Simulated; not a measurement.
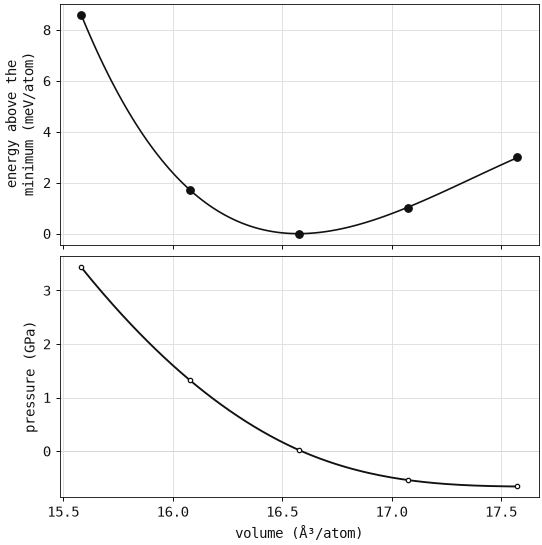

Plotted: energy above the minimum and pressure against volume for Ta₂CS₂, space group P-3m1 (No. 164).

Cell as given: a = 3.286 Å, b = 3.286 Å, c = 8.866 Å, α = 90.00°, β = 90.00°, γ = 120.00°; 5 atoms.

Calculation: third-order Birch-Murnaghan fit to density functional energies at scaled volumes of the given relaxed cell, shape and atoms relaxed at each volume (as far as symmetry leaves them free); energies count from the fitted minimum; plane waves with PAW datasets, Γ-centred k mesh. Level: r2SCAN, no spin polarisation.

| setting | value |
| --- | --- |
| wave cutoff | 500 eV |
| k mesh | 12×12×4 |
| occupations | Gaussian |
| smearing width | 0.1 eV |

Tabulate the plotted points.

| volume (Å³/atom) | energy above the minimum (meV/atom) | pressure (GPa) |
| --- | --- | --- |
| 15.583 | 8.6 | 3.43 |
| 16.080 | 1.7 | 1.32 |
| 16.577 | 0.0 | 0.02 |
| 17.075 | 1.0 | −0.54 |
| 17.572 | 3.0 | −0.66 |

Keep in mind: pressure derivative unusual.

Wall times with 5 atoms in the input, where recorded: r2SCAN cell relaxation, 1.8 min; r2SCAN fixed-volume relaxation (4 runs), 2 to 2.6 min each. They ran on one thread (processor not recorded). Each time covers all that its run computed. The program was a development build.
